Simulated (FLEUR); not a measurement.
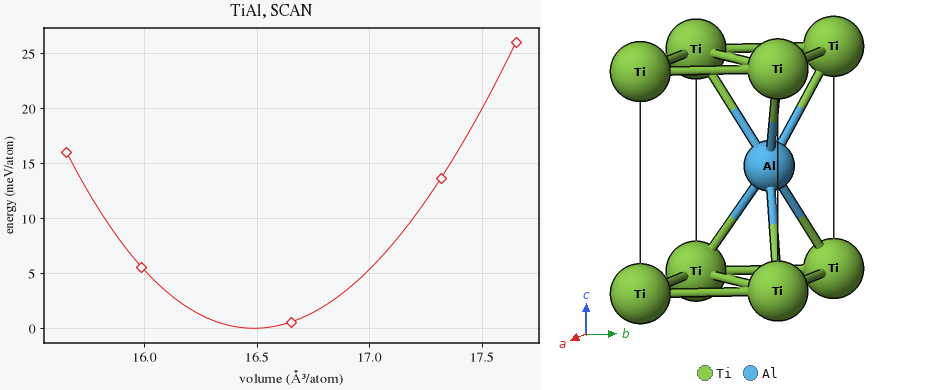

Computed with FLEUR MaX-R8.1 (later development tree): all-electron LAPW DFT, no spin polarisation; energies at scaled volumes of the given cell, shape and fractions fixed, counted from the fit's minimum, third-order Birch-Murnaghan fit. Level: SCAN.

- k mesh: 11×11×6
- occupations: Fermi–Dirac
- smearing width: 0.05 eV
- potentials: all electron
- program settings: basis FLAPW, kmax 4.3 1/bohr

Cell as given: a = 2.867 Å, b = 2.867 Å, c = 4.678 Å, α = 90.00°, β = 90.00°, γ = 120.00°; 2 atoms.

Figure. Energy against volume for TiAl, space group P-6m2 (No. 187). The conventional cell is drawn beside the plot.

A third-order Birch–Murnaghan fit gives V0 = 16.49 Å³/atom, B0 = 113 GPa and B′ = 3.7. The energy is 16.04 meV/atom at volume 15.65 Å³/atom and 26.05 meV/atom at 17.65 Å³/atom; the lowest computed point is at volume 16.65 Å³/atom (0.58 meV/atom).

Limits of the calculation: the atomic fractions, and in a volume scan the shape, are frozen while scaling, which makes layered, chain and framework solids too stiff.
